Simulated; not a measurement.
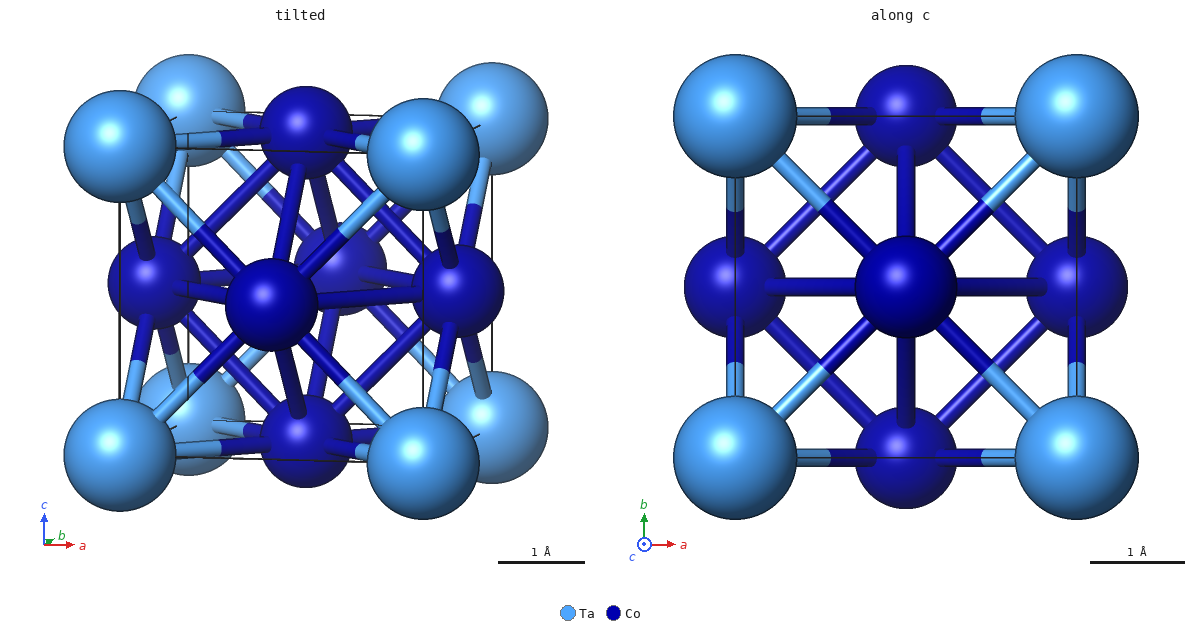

Structure drawing (ball-and-stick), viewed slightly off an axis and along the c axis. The outline marks the conventional unit cell. Cell: a = 3.64 Å, b = 3.64 Å, c = 3.64 Å, α = 90.00°, β = 90.00°, γ = 90.00°.

The structure comes from a structure as deposited in the Crystallography Open Database. Earlier steps of the study may have refined or changed the cell and positions. It was run through an electronic-structure code as a DFT input.

Give a description of the structure.

The formula is TaCo3. Space group: Pm-3m (No. 221). Lattice: primitive cubic. Type of structure: Cu₃Au (L1₂) type. Atoms per cell: 4 (1 Ta, 3 Co). Ta bonds to twelve Co in a cuboctahedral arrangement at about 2.6 Å. Co is surrounded by eight Co and four Ta in a cuboctahedral arrangement (about 2.6 Å to Co, 2.6 Å to Ta). Not all metal-metal contacts are counted. The bonds build a three-dimensional framework.

Computational set-up: DFT r2SCAN, scalar-relativistic, plane waves, PAW, a cutoff energy of 500 eV, 12×12×12 k-mesh, Gaussian smearing of 0.1 eV, no spin polarisation (a spin-restricted run, not always the ground state).

Does it come out as a metal, or with a gap?

A metal: bands cross the Fermi level.

What charge does Bader's analysis assign to each element?

Ta +1.29 e; Co -0.43 e.

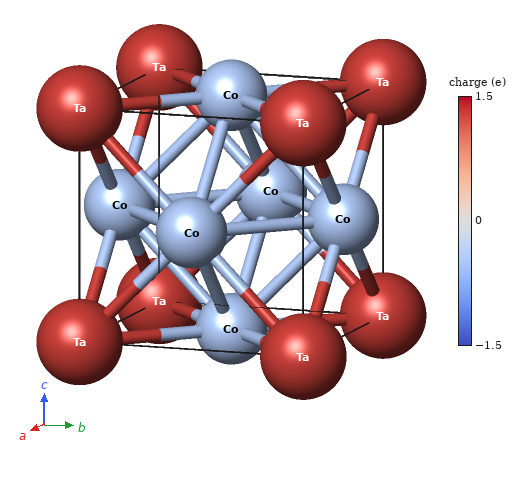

The atoms coloured by those charges. The run's cell of 4 atoms is drawn.

Has the structure come to rest?

No. All forces vanish to within 0.01 eV/Å. The pressure is -7.4 GPa, so the cell would contract.

Cost: the r2SCAN single point behind this (4 atoms in its input) took 81 s (wall time) on one thread of Arm Neoverse V2, with a peak memory of 0.51 GiB. The command was `dft run input.yaml --threads 1 --pin off --max-ram 2560MiB --backend cpu --events-out ev --progress --plain --runs-dir out`. The host was shared, so the time is rough. The program was a development build.
